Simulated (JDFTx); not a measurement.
Run report: SnTe, band-structure run

The run: band-structure run of SnTe (Fm-3m, 2 atoms in the cell). Method and program: Kohn-Sham DFT of a periodic cell, LDA, PseudoDojo-SR-LDA-0.4.1-standard, no spin polarisation (JDFTx 1.7.0 (patched build)).

The structure derives from an entry of the Crystallography Open Database.

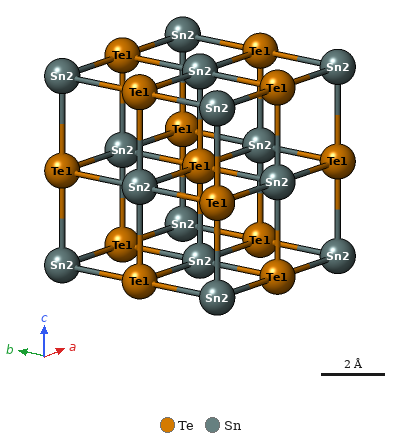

Figure 1. The structure (ball-and-stick view of the cell 4 times as large as that of the calculation, set on its symmetry axes, seen at an oblique angle; atoms are numbered from 1 in the order of the input). An atom can appear more than once, as a periodic image. Near neighbours in the periodic cell (some may lie outside the picture): Te has 6 Sn at 3.15 Å; Sn has 6 Te at 3.15 Å.

## Input
```
lattice \
    0.0000000000     5.9542435598     5.9542435598 \
    5.9542435598     0.0000000000     5.9542435598 \
    5.9542435598     5.9542435598     0.0000000000
coords-type Cartesian
ion Te     5.9542435598     5.9542435598     5.9542435598 1
ion Sn     0.0000000000     0.0000000000     0.0000000000 1

ion-species pseudo/Te.upf
ion-species pseudo/Sn.upf
elec-cutoff 40 320
elec-ex-corr lda-PW
elec-smearing Fermi 0.0018374661
elec-n-bands 22
electronic-minimize nIterations 30 energyDiffThreshold 1e-06
davidson-band-ratio 1.3
forces-output-coords Cartesian
include path.kpoints
symmetries none
fix-electron-density run.$VAR

dump-name bands.$VAR
dump End Ecomponents EigStats BandEigs Kpoints Forces
```

## File path.kpoints
```
kpoint +0.0000000000 +0.0000000000 +0.0000000000 0.020000000000
kpoint +0.0714285714 +0.0000000000 +0.0714285714 0.020000000000
kpoint +0.1428571429 +0.0000000000 +0.1428571429 0.020000000000
kpoint +0.2142857143 +0.0000000000 +0.2142857143 0.020000000000
kpoint +0.2857142857 +0.0000000000 +0.2857142857 0.020000000000
kpoint +0.3571428571 +0.0000000000 +0.3571428571 0.020000000000
kpoint +0.4285714286 +0.0000000000 +0.4285714286 0.020000000000
kpoint +0.5000000000 +0.0000000000 +0.5000000000 0.020000000000
kpoint +0.5000000000 +0.0833333333 +0.5833333333 0.020000000000
kpoint +0.5000000000 +0.1666666667 +0.6666666667 0.020000000000
kpoint +0.5000000000 +0.2500000000 +0.7500000000 0.020000000000
kpoint +0.4375000000 +0.3125000000 +0.7500000000 0.020000000000
kpoint +0.3750000000 +0.3750000000 +0.7500000000 0.020000000000
kpoint +0.3281250000 +0.3281250000 +0.6562500000 0.020000000000
kpoint +0.2812500000 +0.2812500000 +0.5625000000 0.020000000000
kpoint +0.2343750000 +0.2343750000 +0.4687500000 0.020000000000
kpoint +0.1875000000 +0.1875000000 +0.3750000000 0.020000000000
kpoint +0.1406250000 +0.1406250000 +0.2812500000 0.020000000000
kpoint +0.0937500000 +0.0937500000 +0.1875000000 0.020000000000
kpoint +0.0468750000 +0.0468750000 +0.0937500000 0.020000000000
kpoint +0.0000000000 +0.0000000000 +0.0000000000 0.020000000000
kpoint +0.0833333333 +0.0833333333 +0.0833333333 0.020000000000
kpoint +0.1666666667 +0.1666666667 +0.1666666667 0.020000000000
kpoint +0.2500000000 +0.2500000000 +0.2500000000 0.020000000000
kpoint +0.3333333333 +0.3333333333 +0.3333333333 0.020000000000
kpoint +0.4166666667 +0.4166666667 +0.4166666667 0.020000000000
kpoint +0.5000000000 +0.5000000000 +0.5000000000 0.020000000000
kpoint +0.5250000000 +0.4500000000 +0.5250000000 0.020000000000
kpoint +0.5500000000 +0.4000000000 +0.5500000000 0.020000000000
kpoint +0.5750000000 +0.3500000000 +0.5750000000 0.020000000000
kpoint +0.6000000000 +0.3000000000 +0.6000000000 0.020000000000
kpoint +0.6250000000 +0.2500000000 +0.6250000000 0.020000000000
kpoint +0.5625000000 +0.2500000000 +0.6875000000 0.020000000000
kpoint +0.5000000000 +0.2500000000 +0.7500000000 0.020000000000
kpoint +0.5000000000 +0.2916666667 +0.7083333333 0.020000000000
kpoint +0.5000000000 +0.3333333333 +0.6666666667 0.020000000000
kpoint +0.5000000000 +0.3750000000 +0.6250000000 0.020000000000
kpoint +0.5000000000 +0.4166666667 +0.5833333333 0.020000000000
kpoint +0.5000000000 +0.4583333333 +0.5416666667 0.020000000000
kpoint +0.5000000000 +0.5000000000 +0.5000000000 0.020000000000
kpoint +0.4791666667 +0.4791666667 +0.5416666667 0.020000000000
kpoint +0.4583333333 +0.4583333333 +0.5833333333 0.020000000000
kpoint +0.4375000000 +0.4375000000 +0.6250000000 0.020000000000
kpoint +0.4166666667 +0.4166666667 +0.6666666667 0.020000000000
kpoint +0.3958333333 +0.3958333333 +0.7083333333 0.020000000000
kpoint +0.3750000000 +0.3750000000 +0.7500000000 0.020000000000
kpoint +0.6250000000 +0.2500000000 +0.6250000000 0.020000000000
kpoint +0.5833333333 +0.1666666667 +0.5833333333 0.020000000000
kpoint +0.5416666667 +0.0833333333 +0.5416666667 0.020000000000
kpoint +0.5000000000 +0.0000000000 +0.5000000000 0.020000000000
```

Run on 1 thread of Intel Xeon (Sapphire Rapids), 32 GiB of memory available, shared host.

Launched with:
```bash
jdftx -c 1 -i bands.in -o bands.out
```

## Log
```
*************** JDFTx 1.7.0 (patched build) ***************

Input parsed successfully to the following command list (including defaults):
[... the input with its defaults ...]

---------- Initializing the Grid ----------
R =
[            0      5.95424      5.95424  ]
[      5.95424            0      5.95424  ]
[      5.95424      5.95424            0  ]
unit cell volume = 422.192
G =
[  -0.527622   0.527622   0.527622  ]
[   0.527622  -0.527622   0.527622  ]
[   0.527622   0.527622  -0.527622  ]
Minimum fftbox size, Smin = [  68  68  68  ]
Chosen fftbox size, S = [  70  70  70  ]

---------- Initializing tighter grid for wavefunction operations ----------
R =
[            0      5.95424      5.95424  ]
[      5.95424            0      5.95424  ]
[      5.95424      5.95424            0  ]
unit cell volume = 422.192
G =
[  -0.527622   0.527622   0.527622  ]
[   0.527622  -0.527622   0.527622  ]
[   0.527622   0.527622  -0.527622  ]
Minimum fftbox size, Smin = [  48  48  48  ]
Chosen fftbox size, S = [  48  48  48  ]

---------- Exchange Correlation functional ----------
Initalized Slater LDA exchange.
Initalized Perdew-Wang LDA correlation.

---------- Setting up pseudopotentials ----------
Width of ionic core gaussian charges (only for fluid interactions / plotting) set to 0

Reading pseudopotential file 'pseudo/Te.upf':
  'Te' pseudopotential, 'SLA  PW   NOGX NOGC' functional
  Generated using ONCVPSP code by D. R. Hamann
  16 valence electrons, 3 orbitals, 6 projectors, 1001 radial grid points, with lMax = 2
    4D    l: 2   occupation: 10.0   eigenvalue: -1.532468
    5S    l: 0   occupation:  2.0   eigenvalue: -0.564382
    5P    l: 1   occupation:  4.0   eigenvalue: -0.224579
  Core radius for overlap checks: 2.04 bohrs.

Reading pseudopotential file 'pseudo/Sn.upf':
  'Sn' pseudopotential, 'SLA  PW   NOGX NOGC' functional
  Generated using ONCVPSP code by D. R. Hamann
  14 valence electrons, 3 orbitals, 6 projectors, 1001 radial grid points, with lMax = 2
    4D    l: 2   occupation: 10.0   eigenvalue: -0.951956
    5S    l: 0   occupation:  2.0   eigenvalue: -0.397282
    5P    l: 1   occupation:  2.0   eigenvalue: -0.142135
  Core radius for overlap checks: 2.33 bohrs.

Initialized 2 species with 2 total atoms.

Folded 50 k-points by 1x1x1 to 50 k-points.

---------- Setting up k-points, bands, fillings ----------
No reducable k-points.
Computing the number of bands and number of electrons
Calculating initial fillings.
nElectrons:  30.000000   nBands: 22   nStates: 50

----- Setting up reduced wavefunction bases (one per k-point) -----
average nbasis = 5095.680 , ideal nbasis = 5101.452

---------- Setting up ewald sum ----------
Optimum gaussian width for ewald sums = 2.704314 bohr.
Real space sum over 1331 unit cells with max indices [  5  5  5  ]
Reciprocal space sum over 2197 terms with max indices [  6  6  6  ]

---------- Allocating electronic variables ----------
Reading n from file 'run.n' ... done
Initializing wave functions:  linear combination of atomic orbitals
Note: number of bands (22) exceeds available atomic orbitals (18)

----------- Band structure minimization -------------
Minimization will be done independently for each quantum number.

---- Minimization of quantum number:     0  [ +0.0000000 +0.0000000 +0.0000000 ]  0.040000000 ----
BandDavidson: Iter:   0  Eband: -0.069387998934771
BandDavidson: Iter:   1  Eband: -0.103494320676973  dEband: -3.410632e-02
BandDavidson: Iter:   2  Eband: -0.108661947531618  dEband: -5.167627e-03
BandDavidson: Iter:   3  Eband: -0.109492334858597  dEband: -8.303873e-04
[... 666 lines of inner loops ...]
BandDavidson: Iter:   8  Eband: -0.093307306117478  dEband: -1.744749e-06
BandDavidson: Iter:   9  Eband: -0.093308033084916  dEband: -7.269674e-07
BandDavidson: Converged (dEband<1.000000e-06)
	FillingsUpdate:  mu: +0.353561469  nElectrons: 30.000000
WARNING: these k-points are no uniform mesh, so that mu and the fillings of partly filled bands are only those of these points: take mu from the calculation that made the density or potential.

Dumping 'bands.eigStats' ...
	eMin: -1.004815 at state 7 ( [ +0.500000 +0.000000 +0.500000 ] spin 0 )
	HOMO: +0.351670 at state 39 ( [ +0.500000 +0.500000 +0.500000 ] spin 0 )
	mu  : +0.353561
	LUMO: +0.355596 at state 39 ( [ +0.500000 +0.500000 +0.500000 ] spin 0 )
	eMax: +0.776679 at state 9 ( [ +0.500000 +0.166667 -0.333333 ] spin 0 )
	HOMO-LUMO gap: +0.003926
	Optical gap  : +0.003926 at state 39 ( [ +0.500000 +0.500000 +0.500000 ] spin 0 )
Done!
```

## Key numbers

| quantity | value |
| --- | --- |
| outcome | converged |
| space group (tolerance 0.01 Å) | Fm-3m (225) |
| electrons treated | 30 |
| gap on the band path | 0.11 eV |
| wall time | 41 s |
| peak memory | 0.16 GiB |
